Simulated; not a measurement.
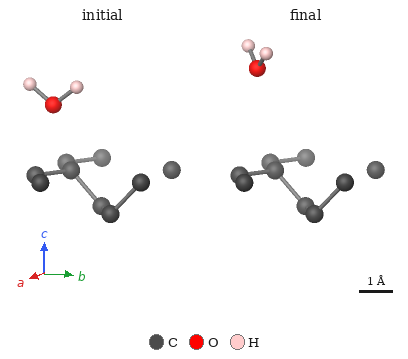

The structure of a slab of composition H$_{2}$C$_{48}$O (cut from the Fd-3m phase) before (left) and after (right) a constrained relaxation, at one scale.

Style: ball-and-stick. Shown: the atoms within 4.2 Å of the atom that moves most (axes of the 2 × 1 repeat of the cell, outlined in the plane, without the vacuum (origin shifted)), slightly off an axis.

Case: 1 H2O a cell, donor, over a bridge C-C site. The slab is the (1 1 0) face of C with H2O on it. 24 atoms are held fixed.

Theory: DFT PBE+D3(BJ), scalar-relativistic, plane waves, PAW. (plane-wave cutoff 420 eV; k-point mesh 3 × 2 × 1; occupations gaussian; smearing width 0.05 eV; no spin polarisation; dipole correction; atoms relaxed in a fixed cell; force threshold 0.04 eV/Å; at most 100 steps)

**Summarise the run.**

The energy falls by 0.797 eV per cell of the calculation in 14 accepted moves (18 points after the start). Largest force component left free by the constraints: 3.1 eV/Å at the start, 0.002 eV/Å at the end. The line search rejected the trial steps at points 6, 9 of the run, counted from 0. 2 steps only repeated the SCF at the same geometry. The forces were under the threshold at step 7 (counted from 0), but the run went on from there. The largest moves, 1.30 Å, are those of H atoms. Largest moves by element: H 1.30 Å, O 1.15 Å. C stays in place. The cell doesn't change. Near-neighbour distances that change, for instance: H–O 0.990 → 0.969 Å.

Limits of the set-up: the k-point mesh may be coarse for a cell with partly filled bands; the periodic images lie only 5.0 Å apart, so the values are limited by the cell's size.

Time and hardware: a run of the PBE+D3(BJ) relaxation behind this (51 atoms in its input) took 5.4 min (wall time) on 4 threads of Arm Neoverse V2, with a peak memory of 2.2 GiB. Launch command: `dft run input.yaml --threads 4 --pin off --max-ram 10240MiB --backend cpu --events-out ev --progress --plain --runs-dir out`. The host was shared, and the program was a development build.
